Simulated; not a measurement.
## Geometry relaxation of Ru (part 2 of 2)

The same run, continued: Ru (slab, 12 atoms in the cell); DFT LDA, scalar-relativistic, plane waves, PAW, no spin polarisation; cutoff 420 eV, 6×6×1 k-mesh, Gaussian smearing of 0.1 eV. The structure derives from an entry of the Crystallography Open Database. The input holds or restrains some coordinates.

Geometry of the input (Å; fractional positions):
```
5.3478  0.0000  0.0000
-2.6739  4.6313  0.0000
0.0000  0.0000  21.2264
Ru 0.1667  0.3333  0.4004
Ru 0.1667  0.8333  0.4004
Ru 0.6667  0.3333  0.4004
Ru 0.6667  0.8333  0.4004
Ru 0.3333  0.1667  0.5000
Ru 0.3333  0.6667  0.5000
Ru 0.8333  0.1667  0.5000
Ru 0.8333  0.6667  0.5000
Ru 0.1667  0.3333  0.5996
Ru 0.1667  0.8333  0.5996
Ru 0.6667  0.3333  0.5996
Ru 0.6667  0.8333  0.5996
```

```
SCF converged after 7 iterations
Free energy (F): -69090.101587 eV
Harris-Foulkes:  -69090.101587 eV  (|F-HF|=1.23e-7)
Internal energy: -69090.061563 eV  (E = F + TS)
E sigma→0 (E₀):  -69090.081575 eV
Entropy (-TS):   -0.040024 eV (-3.335 meV/atom)
Fermi energy:    3.649980 eV
Dipole field:    D = -0.000140 V/Å  (p = -0.000407 e·Å, saw-weighted, corrected)
Work function:   Φ+ = 5.3139 eV   Φ− = 5.3110 eV
Levels:          The Fermi level and band energies are counted from a zero that moves with the ramp; work functions are not
--- Per-component energies (eV) ---
  E_band       = -4458.956606
  E_kinetic    = 6173.863744
  E_local      = -262480.733875  (includes V_loc(G=0)·N_el)
  E_nonlocal   = 4188.975477
  E_hartree    = 126608.924405
  E_xc         = -2266.839083
  E_vxc        = -2856.894902  (∫ρ·V_xc dr)
  E_paw        = -40099.100085  (= ΣΔE_a)
  E_vpaw       = -2702.036240  (= ΣTr[D̂ρ^β])
  E_aug_tail   = -0.002772  (compensation charges beyond the density's cutoff)
  E_efield     = 0.000000  (sawtooth field / dipole correction)
  E_vefield    = -0.001997  (∫n·V_field dr)
  E_ewald      = 98777.990406
  E_core_change = 6.860220  (= ΣΔE_core)
  E_smearing   = -0.040024  (= −TS)
  E_closure    = 0.000000  (closes the sum)
  Σ components = -69090.101587   (vs F -69090.101587, Δ=0.00e0)
--- Forces (eV/Å), atoms counted from 1 ---
  atom   1  Ru     0.00000000    -0.00000000     0.00036641
  atom   2  Ru     0.00000000    -0.00000000     0.00036641
  atom   3  Ru     0.00000000    -0.00000000     0.00036641
  atom   4  Ru     0.00000000    -0.00000000     0.00036641
  atom   5  Ru    -0.00000000     0.00000000    -0.00065353
  atom   6  Ru    -0.00000000     0.00000000    -0.00065353
  atom   7  Ru    -0.00000000     0.00000000    -0.00065353
  atom   8  Ru    -0.00000000     0.00000000    -0.00065353
  atom   9  Ru     0.00000000    -0.00000000     0.00035253
  atom  10  Ru     0.00000000    -0.00000000     0.00035253
  atom  11  Ru     0.00000000    -0.00000000     0.00035253
  atom  12  Ru     0.00000000    -0.00000000     0.00035253
  max |Σ_I F_I| component: 2.62e-4 eV/Å
--- Band table (eV; the first three rows and the last of 7) ---
  k-point 0: bands = ["-69.8097", "-69.6666", "-69.6666", "-69.6666", "-69.1683", "-69.1475", "-69.0436", "-69.0436", "-69.0436", "-69.0414", "-69.0414", "-69.0414", "-40.3169", "-40.3169", "-40.3169", "-40.2033", "-40.0303", "-40.0303", "-40.0303", "-39.6077", "-39.6077", "-39.6077", "-39.5563", "-39.5563", "-39.5563", "-39.3872", "-39.3872", "-39.3676", "-39.3676", "-39.3676", "-39.2645", "-39.0731", "-39.0731", "-39.0731", "-39.0447", "-39.0447", "-39.0447", "-38.9336", "-38.9336", "-38.9336", "-38.9295", "-38.8988", "-38.8988", "-38.8988", "-38.7348", "-38.7348", "-38.7217", "-38.7217", "-4.0496", "-3.0120", "-3.0120", "-3.0120", "-2.8530", "-2.7161", "-2.7161", "-2.7161", "-2.3295", "-2.2351", "-2.2351", "-2.2351", "-1.2758", "-1.2758", "-1.2758", "-0.6184", "-0.6184", "-0.6184", "0.3472", "0.3472", "0.5395", "0.5395", "0.5395", "0.6219", "0.6219", "0.6219", "0.8188", "0.8188", "0.9916", "1.1405", "1.5265", "1.5265", "2.0939", "2.0939", "2.0939", "2.7788", "2.7788", "2.8593", "2.8593", "2.8593", "3.1298", "3.4770", "3.4770", "3.4770", "4.1042", "4.1042", "4.1042", "4.2539", "4.2539", "4.7700", "4.8166", "4.8166", "4.8978", "4.8978", "4.8978", "4.8993", "4.8993", "4.8993", "5.6302", "5.6302", "5.6302", "5.6416", "5.6416", "5.6416", "6.7340", "6.7340", "6.7340", "6.7407"]
  k-point 1: bands = ["-69.8002", "-69.6763", "-69.6666", "-69.6666", "-69.1600", "-69.1404", "-69.0520", "-69.0485", "-69.0436", "-69.0436", "-69.0414", "-69.0414", "-40.2852", "-40.2852", "-40.2616", "-40.1855", "-40.0256", "-40.0175", "-40.0175", "-39.6557", "-39.6557", "-39.5933", "-39.5170", "-39.5170", "-39.5033", "-39.4798", "-39.4023", "-39.3584", "-39.3572", "-39.3572", "-39.2220", "-39.0778", "-39.0778", "-39.0535", "-39.0486", "-39.0393", "-39.0393", "-38.9545", "-38.9545", "-38.9484", "-38.9318", "-38.9318", "-38.9205", "-38.8870", "-38.7793", "-38.7762", "-38.7483", "-38.7336", "-3.7912", "-2.9087", "-2.7751", "-2.7751", "-2.6407", "-2.5821", "-2.5821", "-2.5601", "-2.1299", "-2.0706", "-2.0693", "-2.0693", "-1.1445", "-1.0573", "-1.0573", "-0.5625", "-0.5071", "-0.5071", "0.1143", "0.1670", "0.1670", "0.3903", "0.5468", "0.6203", "0.6885", "0.9009", "0.9009", "0.9282", "0.9324", "1.2896", "1.4967", "1.7301", "1.8386", "1.8386", "1.8445", "2.5974", "2.5974", "2.6255", "2.7275", "2.8210", "2.8230", "3.1267", "3.1345", "3.1345", "3.6444", "3.7950", "3.8232", "3.8232", "4.2102", "4.5971", "4.5971", "4.6103", "4.6147", "4.6147", "4.7463", "4.7475", "4.8806", "4.8815", "4.8815", "5.2658", "5.3520", "5.3520", "5.4534", "5.5239", "5.8697", "6.2834", "7.0944", "7.0944"]
  k-point 2: bands = ["-69.7743", "-69.7028", "-69.6667", "-69.6667", "-69.1374", "-69.1210", "-69.0750", "-69.0680", "-69.0436", "-69.0436", "-69.0414", "-69.0414", "-40.2071", "-40.2071", "-40.1378", "-40.1086", "-40.0341", "-39.9914", "-39.9914", "-39.7525", "-39.7525", "-39.6676", "-39.5535", "-39.4433", "-39.4370", "-39.4370", "-39.3576", "-39.3282", "-39.3282", "-39.2980", "-39.1706", "-39.0989", "-39.0989", "-39.0774", "-39.0341", "-39.0341", "-39.0246", "-39.0078", "-39.0078", "-38.9941", "-38.9931", "-38.9931", "-38.9336", "-38.8845", "-38.8622", "-38.8548", "-38.7851", "-38.7663", "-3.1261", "-2.6568", "-2.2671", "-2.2671", "-2.1502", "-2.1422", "-2.1422", "-2.1218", "-1.8871", "-1.6697", "-1.6697", "-1.4847", "-0.7954", "-0.4875", "-0.4659", "-0.4659", "-0.3504", "-0.3504", "-0.3165", "-0.2635", "-0.2635", "-0.2258", "0.6162", "0.8620", "0.8670", "1.1089", "1.1196", "1.1698", "1.1820", "1.1820", "1.2297", "1.2752", "1.2752", "1.5970", "1.9271", "1.9317", "1.9317", "2.3126", "2.3591", "2.5140", "2.5140", "2.5352", "2.5722", "2.5748", "2.5748", "2.7382", "2.7825", "3.5356", "3.8668", "3.8860", "3.8860", "3.9998", "4.1112", "4.1246", "4.1783", "4.1783", "4.4689", "4.7090", "4.7212", "4.7212", "5.0126", "5.2459", "5.2480", "5.2480", "5.6417", "7.5708", "7.5708", "7.6997"]
  k-point 6: bands = ["-69.7208", "-69.7208", "-69.7208", "-69.6486", "-69.0906", "-69.0906", "-69.0906", "-69.0813", "-69.0813", "-69.0813", "-69.0280", "-69.0278", "-40.0906", "-40.0482", "-40.0482", "-40.0482", "-40.0142", "-39.9575", "-39.9575", "-39.9575", "-39.9420", "-39.5889", "-39.5889", "-39.5889", "-39.3221", "-39.3190", "-39.2633", "-39.2082", "-39.2082", "-39.2082", "-39.2077", "-39.2077", "-39.2077", "-39.1295", "-39.1249", "-39.0839", "-39.0839", "-39.0839", "-38.9984", "-38.9786", "-38.9786", "-38.9786", "-38.8789", "-38.8789", "-38.8789", "-38.8782", "-38.8782", "-38.8782", "-2.0761", "-1.9715", "-1.9715", "-1.9715", "-1.4853", "-1.4853", "-1.4853", "-1.4798", "-1.4798", "-1.4798", "-1.3297", "-0.9614", "-0.9614", "-0.9614", "-0.9228", "-0.8118", "-0.6860", "0.0959", "0.0959", "0.0959", "0.1565", "0.1565", "0.1565", "0.5428", "0.5428", "0.5428", "0.6466", "0.6466", "0.6466", "0.8707", "1.2135", "1.2491", "1.2745", "1.2830", "1.3200", "1.3200", "1.3200", "1.9042", "1.9042", "1.9042", "2.2387", "2.2387", "2.2387", "2.4656", "2.7902", "2.7902", "2.7902", "3.6777", "3.6777", "3.6777", "3.9977", "3.9977", "3.9977", "4.1200", "4.1463", "4.2239", "4.2239", "4.2239", "4.2339", "4.5803", "4.5803", "4.5803", "4.8557", "5.4897", "5.4897", "5.4897", "7.2724", "7.2724"]
--- Relaxed structure (4 steps of the walk, 4 accepted, 0 SCFs on fresh bases) ---
  F+E_penalty+E_count = -69090.10158696 eV   max|allowed force component| = 6.535e-4 eV/Å
  atoms:
    - { symbol: Ru, position: [0.16666666666666666, 0.3333333333333333, 0.4004442978] }
    - { symbol: Ru, position: [0.16666666666666669, 0.8333333333333334, 0.4004442978] }
    - { symbol: Ru, position: [0.6666666666666665, 0.3333333333333333, 0.4004442978] }
    - { symbol: Ru, position: [0.6666666666666665, 0.8333333333333333, 0.4004442978] }
    - { symbol: Ru, position: [0.33333333333333337, 0.16666666666666663, 0.496499341591045] }
    - { symbol: Ru, position: [0.3333333333333334, 0.6666666666666666, 0.496499341591045] }
    - { symbol: Ru, position: [0.833333333333333, 0.1666666666666666, 0.496499341591045] }
    - { symbol: Ru, position: [0.8333333333333331, 0.6666666666666666, 0.496499341591045] }
    - { symbol: Ru, position: [0.16666666666666666, 0.3333333333333333, 0.5925516777123473] }
    - { symbol: Ru, position: [0.16666666666666669, 0.8333333333333334, 0.5925516777123473] }
    - { symbol: Ru, position: [0.6666666666666665, 0.3333333333333333, 0.5925516777123473] }
    - { symbol: Ru, position: [0.6666666666666665, 0.8333333333333333, 0.5925516777123473] }
```

### Trajectory as extended XYZ (Å, eV, eV/Å), 4 frames, from step=1 to step=4
```
12
Lattice="5.3478 0.0000 0.0000 -2.6739 4.6313 0.0000 0.0000 0.0000 21.2264" Properties=species:S:1:pos:R:3:forces:R:3 step=1 energy=-69089.78059
Ru    0.0000    1.5438    8.5000    0.0000   0.0000   1.0358
Ru   -1.3369    3.8594    8.5000    0.0000   0.0000   1.0358
Ru    2.6739    1.5438    8.5000    0.0000   0.0000   1.0358
Ru    1.3369    3.8594    8.5000    0.0000   0.0000   1.0358
Ru    1.3369    0.7719   10.6132    0.0000   0.0000   0.0000
Ru    0.0000    3.0875   10.6132    0.0000   0.0000   0.0000
Ru    4.0108    0.7719   10.6132    0.0000   0.0000   0.0000
Ru    2.6739    3.0875   10.6132    0.0000   0.0000   0.0000
Ru    0.0000    1.5438   12.7264    0.0000   0.0000  -1.0355
Ru   -1.3369    3.8594   12.7264    0.0000   0.0000  -1.0355
Ru    2.6739    1.5438   12.7264    0.0000   0.0000  -1.0355
Ru    1.3369    3.8594   12.7264    0.0000   0.0000  -1.0355
12
Lattice="5.3478 0.0000 0.0000 -2.6739 4.6313 0.0000 0.0000 0.0000 21.2264" Properties=species:S:1:pos:R:3:forces:R:3 step=2 energy=-69090.06150
Ru    0.0000    1.5438    8.5000    0.0000   0.0000  -0.2643
Ru   -1.3369    3.8594    8.5000    0.0000   0.0000  -0.2643
Ru    2.6739    1.5438    8.5000    0.0000   0.0000  -0.2643
Ru    1.3369    3.8594    8.5000    0.0000   0.0000  -0.2643
Ru    1.3369    0.7719   10.5249    0.0000   0.0000  -0.2389
Ru    0.0000    3.0875   10.5249    0.0000   0.0000  -0.2389
Ru    4.0108    0.7719   10.5249    0.0000   0.0000  -0.2389
Ru    2.6739    3.0875   10.5249    0.0000   0.0000  -0.2389
Ru    0.0000    1.5438   12.5307    0.0000   0.0000   0.5020
Ru   -1.3369    3.8594   12.5307    0.0000   0.0000   0.5020
Ru    2.6739    1.5438   12.5307    0.0000   0.0000   0.5020
Ru    1.3369    3.8594   12.5307    0.0000   0.0000   0.5020
12
Lattice="5.3478 0.0000 0.0000 -2.6739 4.6313 0.0000 0.0000 0.0000 21.2264" Properties=species:S:1:pos:R:3:forces:R:3 step=3 energy=-69090.10125
Ru    0.0000    1.5438    8.5000    0.0000   0.0000   0.0133
Ru   -1.3369    3.8594    8.5000    0.0000   0.0000   0.0133
Ru    2.6739    1.5438    8.5000    0.0000   0.0000   0.0133
Ru    1.3369    3.8594    8.5000    0.0000   0.0000   0.0133
Ru    1.3369    0.7719   10.5404    0.0000   0.0000  -0.0570
Ru    0.0000    3.0875   10.5404    0.0000   0.0000  -0.0570
Ru    4.0108    0.7719   10.5404    0.0000   0.0000  -0.0570
Ru    2.6739    3.0875   10.5404    0.0000   0.0000  -0.0570
Ru    0.0000    1.5438   12.5759    0.0000   0.0000   0.0431
Ru   -1.3369    3.8594   12.5759    0.0000   0.0000   0.0431
Ru    2.6739    1.5438   12.5759    0.0000   0.0000   0.0431
Ru    1.3369    3.8594   12.5759    0.0000   0.0000   0.0431
12
Lattice="5.3478 0.0000 0.0000 -2.6739 4.6313 0.0000 0.0000 0.0000 21.2264" Properties=species:S:1:pos:R:3:forces:R:3 step=4 energy=-69090.10159
Ru    0.0000    1.5438    8.5000    0.0000   0.0000   0.0004
Ru   -1.3369    3.8594    8.5000    0.0000   0.0000   0.0004
Ru    2.6739    1.5438    8.5000    0.0000   0.0000   0.0004
Ru    1.3369    3.8594    8.5000    0.0000   0.0000   0.0004
Ru    1.3369    0.7719   10.5389    0.0000   0.0000  -0.0007
Ru    0.0000    3.0875   10.5389    0.0000   0.0000  -0.0007
Ru    4.0108    0.7719   10.5389    0.0000   0.0000  -0.0007
Ru    2.6739    3.0875   10.5389    0.0000   0.0000  -0.0007
Ru    0.0000    1.5438   12.5778    0.0000   0.0000   0.0004
Ru   -1.3369    3.8594   12.5778    0.0000   0.0000   0.0004
Ru    2.6739    1.5438   12.5778    0.0000   0.0000   0.0004
Ru    1.3369    3.8594   12.5778    0.0000   0.0000   0.0004
```

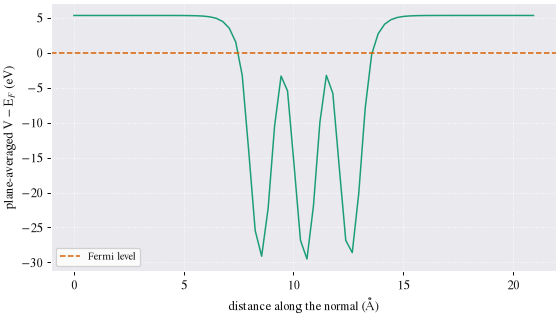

Plane average of the electrostatic potential energy of an electron across the cell, from the Fermi level. The vacuum level lies 5.31 eV above the Fermi level.

A run of the LDA relaxation behind this (12 atoms in its input) took 81 s of wall time on 2 threads of Arm Neoverse V2, with a peak memory of 1 GiB. Launch command: `dft run input.yaml --threads 2 --pin off --max-ram 5120MiB --backend cpu --events-out ev --progress --plain --runs-dir out`. The host was shared, and the program was a development build.
